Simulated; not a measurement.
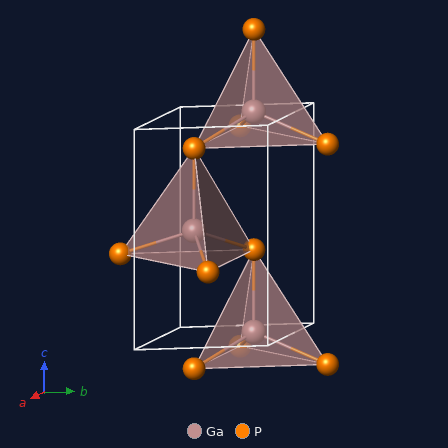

System: GaP, space group P6_3mc (No. 186). The picture shows the cell.

Input of the run:
```
crystal:
  lattice:
    - [3.8327800562, 0.0, 0.0]
    - [-1.9163900281, 3.3192848958, 0.0]
    - [0.0, 0.0, 6.3185017491]
  atoms:
    - { symbol: Ga, position: [0.6666666667, 0.3333333333, 0.5000621915] }
    - { symbol: Ga, position: [0.3333333333, 0.6666666667, 6.21915e-05] }
    - { symbol: P, position: [0.6666666667, 0.3333333333, 0.8739378085] }
    - { symbol: P, position: [0.3333333333, 0.6666666667, 0.3739378085] }
basis:
  ecutwfc: 420
kpoints:
  mp_grid: { grid: [12, 12, 4] }
hamiltonian:
  xc: pbesol
scf:
  occupations: { method: fixed }
output:
  forces: true
  stress: true
  eigenvalues: true
  polarization: {}
elastic:
  mode: relaxed_ion
  stencil: two_point
```

Command:
```bash
dft run input.yaml --threads 1 --pin off --max-ram 4096MiB --backend cpu --events-out ev --progress --plain --runs-dir out
```

Calculation: elastic stress-strain coefficients at zero temperature from small strains of the given cell, Voigt order xx yy zz yz xz xy, Cartesian axes of the cell vectors; plane waves with PAW datasets, Γ-centred k mesh. Level: PBEsol, no spin polarisation.

```json
{"setting": "wave cutoff", "value": "420 eV"}
{"setting": "k mesh", "value": "12×12×4"}
{"setting": "occupations", "value": "fixed"}
{"setting": "ions", "value": "relaxed"}
{"setting": "strain amplitude", "value": "0.002"}
```

Describe the result: the Young's modulus as a function of direction in the xy, xz and yz planes.

Over all directions E runs from 116 to 176 GPa, a ratio of 1.53. E is 140 GPa along x, 140 GPa along y and 176 GPa along z, and 116 GPa along the body diagonal x + y + z. The Hill averages are K = 85 GPa and G = 52 GPa, Poisson's ratio 0.24; K/G = 1.62.

Stiffness matrix C (GPa), Voigt order:
```json
{"": "xx", "xx": "161.3", "yy": "53.8", "zz": "36.0", "yz": "0.0", "xz": "0.0", "xy": "0.0"}
{"": "yy", "xx": "53.8", "yy": "161.3", "zz": "36.0", "yz": "0.0", "xz": "0.0", "xy": "0.0"}
{"": "zz", "xx": "36.0", "yy": "36.0", "zz": "188.5", "yz": "0.0", "xz": "0.0", "xy": "0.0"}
{"": "yz", "xx": "0.0", "yy": "0.0", "zz": "0.0", "yz": "42.6", "xz": "0.0", "xy": "0.0"}
{"": "xz", "xx": "0.0", "yy": "0.0", "zz": "0.0", "yz": "0.0", "xz": "42.6", "xy": "0.0"}
{"": "xy", "xx": "0.0", "yy": "0.0", "zz": "0.0", "yz": "0.0", "xz": "0.0", "xy": "53.8"}
```

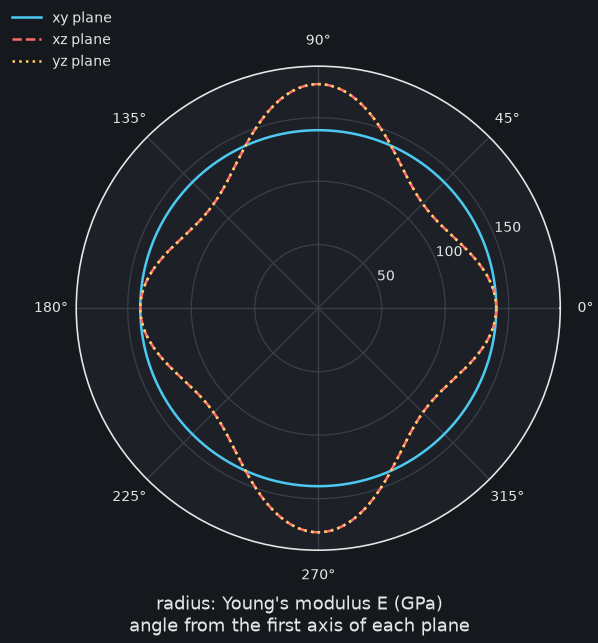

Limits of the calculation: piezoelectric entries unresolved.

Time and hardware: the PBEsol elastic-constant run behind this (4 atoms in its input) took 4 min of wall time on one thread of AMD EPYC 9R45 (Zen 5), with a peak memory of 0.73 GiB. The host was shared with other jobs. The program was a development build.
